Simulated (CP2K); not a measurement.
```xyz
16
Lattice="3.7284 0.0000 0.0000 0.0000 6.2094 0.0000 0.0000 0.0000 15.5000" Properties=species:S:1:pos:R:3 pbc="T T T"
Ga    1.8642    1.0349   12.8650
Ga    0.0000    4.1396   12.8650
Ga    0.0000    2.0698    5.1150
Ga    1.8642    5.1745    5.1150
Ga    1.8642    1.0349   10.3850
Ga    0.0000    4.1396   10.3850
Ga    0.0000    2.0698    2.6350
Ga    1.8642    5.1745    2.6350
S     1.8642    1.0349    6.2000
S     0.0000    4.1396    6.2000
S     0.0000    2.0698   13.9500
S     1.8642    5.1745   13.9500
S     1.8642    1.0349    1.5500
S     0.0000    4.1396    1.5500
S     0.0000    2.0698    9.3000
S     1.8642    5.1745    9.3000
```

Space group Cmcm; changed on purpose from its base cell (strain = 0.04).

These are results of Kohn-Sham DFT of a periodic cell, PBE, GTH-PBE with UZH-TZVP basis (CP2K), not measurements.

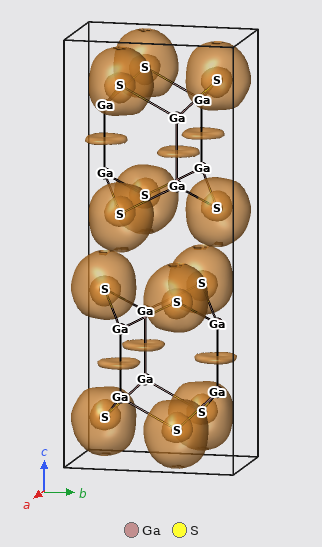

GaS. Isosurface of the ELF at 0.7 (orange), seen slightly off an axis. Core shells and regions of very low density are left out. Sticks mark near contacts.

Core electrons are replaced by pseudopotentials, and the valence fields are smoothed inside the atomic spheres.

Question: Where are the electrons localised?

Answer: At this value the surface marks out four regions between bonded Ga–Ga atoms (shared pairs) and eight regions on S in which the atom's valence shell and bonds are merged, counted in one cell of 16 atoms. Any copies at cell faces, edges or corners count once. Profiles from the grid: Ga–S (2.34 Å): the ELF peaks at about 0.90 in the valence shell of S, 0.8 Å from its nucleus, and is about 0.65 at the midpoint. Ga–Ga (2.48 Å): the ELF peaks at about 0.75 between the atoms; a shared electron pair.

Question: Does the calculation make it a metal, or give it a gap?

Answer: It is gapped, with a Kohn–Sham gap of 1.2 eV at the computed k-points (the band edges may lie off the mesh, which would make the gap smaller).

Run time: the PBE single point behind this (8 atoms in its input) took 1.9 min on one thread of Arm Neoverse V2. Launch command: `OMP_NUM_THREADS=1 cp2k.psmp -i gas_scf.inp -o gas_scf.out`. The host was shared with other jobs.
